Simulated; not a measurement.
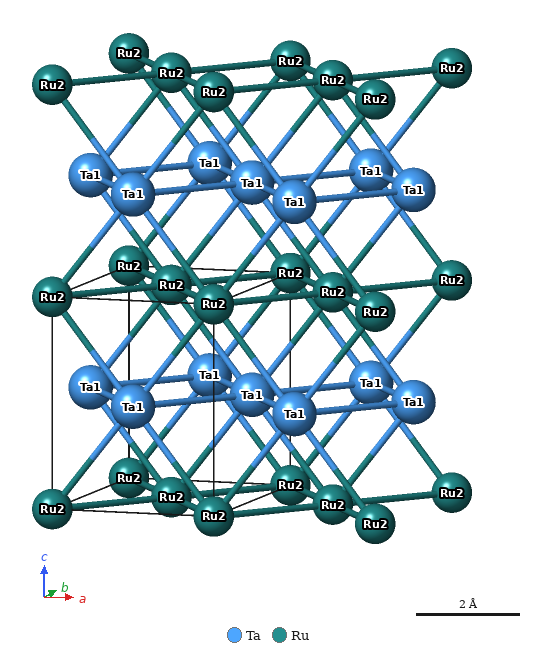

Reference structure: a symmetric starting cell of TaRu. A ball-and-stick model of the conventional cell (2 times the calculation's cell), repeated 2 × 1 × 2 with one cell outlined, seen slightly off an axis. Lengths and directions refer to the drawn axes.

Computed with DFT PBE, scalar-relativistic, plane waves, PAW. (plane-wave cutoff 420 eV; k-point mesh 16 × 16 × 10; occupations gaussian; smearing width 0.1 eV; no spin polarisation)

Change: The cell is strained by +8.3 % along a, +5.4 % along b, −2.2 % along c (volume +11.6 %), the atoms keeping their fractional coordinates. No relaxation follows. The starting cell wasn't computed here and needn't be at equilibrium, so the pressure needn't be due to the change alone.

Input file:
```yaml
crystal:
  lattice:
    - [1.7910171367, -2.4671000407, 0.0]
    - [1.7910171367, 2.4671000407, 0.0]
    - [0.0, 0.0, 4.0715989301]
  atoms:
    - { symbol: Ta, position: [0.5, 0.5, 0.5] }
    - { symbol: Ru, position: [0.0, 0.0, 0.0] }
basis:
  ecutwfc: 420
kpoints:
  mp_grid: { grid: [16, 16, 10] }
hamiltonian:
  xc: pbe
scf:
  occupations: { method: gaussian, width: 0.1 }
output:
  forces: true
  stress: true
  eigenvalues: true
```

Command:
```bash
dft run input.yaml --threads 1 --pin off --max-ram 1331MiB --backend cpu --events-out ev --progress --plain --runs-dir out
```

**What is the effect?**

Among the bonded contacts that change: Ta–Ta 2.867 → 3.049 Å, Ru–Ru 2.867 → 3.049 Å, Ru–Ta 2.658 → 2.711 Å. The space group stays Cmmm (No. 65). The pressure is −19.9 GPa (not all of it need come from the change, since the unchanged cell can be under pressure at this level too). The principal stresses (compression positive) are −16.8 GPa along a, −19.6 GPa along c, −23.2 GPa along b. All forces vanish by symmetry.

The changed structure in the same view:

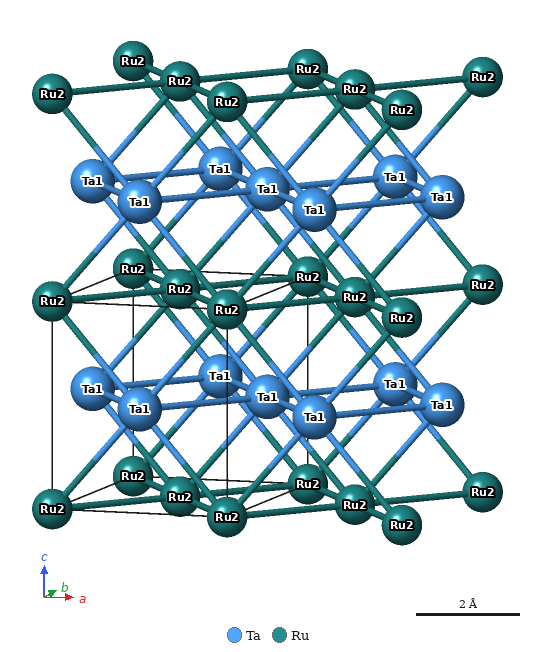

Run time: the PBE single point behind this (2 atoms in its input) took 29 s on one thread (processor not recorded). The program was a development build.
